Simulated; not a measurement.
Consider Li.

Input

```
crystal:
  lattice:
    - [-1.75465, 1.75465, 1.75465]
    - [1.75465, -1.75465, 1.75465]
    - [1.75465, 1.75465, -1.75465]
  atoms:
    - { symbol: Li, position: [0.0, 0.0, 0.0] }
hamiltonian:
  xc: r2scan
  pseudopotentials: { kind: paw }
kpoints:
  mp_grid: { grid: [11, 11, 11] }
scf:
  occupations: { method: fermi_dirac, width: 0.05 }
output:
  forces: true
  stress: true
  eigenvalues: true
  write_density: true
  write_potential: true
  elf: true
  volumetric_format: npy
relax:
  f_tol: 0.01
  max_steps: 40
  cell: { stress_tol: 0.05, p_target: 5.0 }
```

Run with:

```sh
dft run input.yaml --threads 2 --pin off --max-ram 5632MiB --backend cpu --events-out ev --progress --plain --runs-dir out
```

Below, planes, directions and counts refer to the conventional cell (a = 3.20 Å, b = 3.20 Å, c = 3.20 Å, α = 90.00°, β = 90.00°, γ = 90.00°).

The fields are those of the run's last geometry, not of the input's.

Space group Im-3m; computed pressure about 5 GPa in this cell.

Level of theory: Kohn-Sham DFT of a periodic cell, r2SCAN, built-in PAW.

What can the converged valence pseudo-density and electron localisation function tell about the bonding?

Answer. Li–Li (2.77 Å): the density is about 0.07 e/Å³ at the midpoint; the ELF is about 0.50 at the midpoint.

Does the calculation give a band gap?

Answer. It has no gap at the Fermi level at this level of theory.

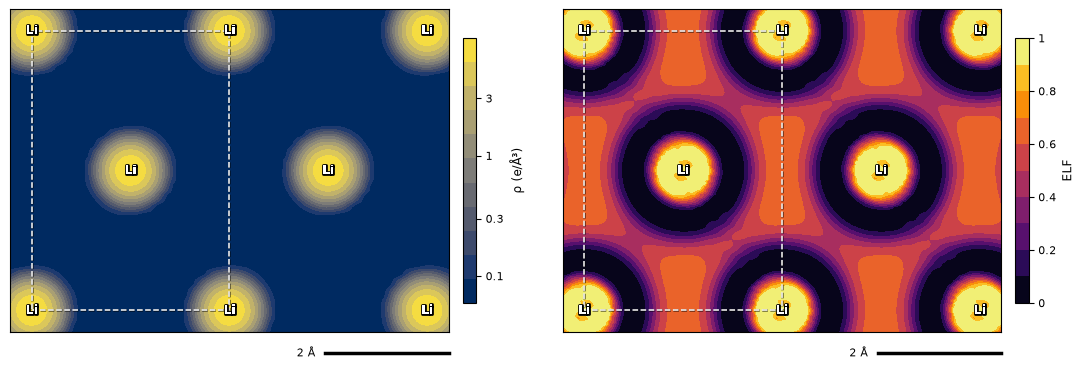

Computed valence pseudo-density and electron localisation function on the (011̄) plane of the conventional cell, in this order. 

Timing: the r2SCAN cell relaxation behind this took 4.5 s on 2 threads of Arm Neoverse V1, with a peak memory of 0.28 GiB. The host was shared with other jobs. The program was a development build.
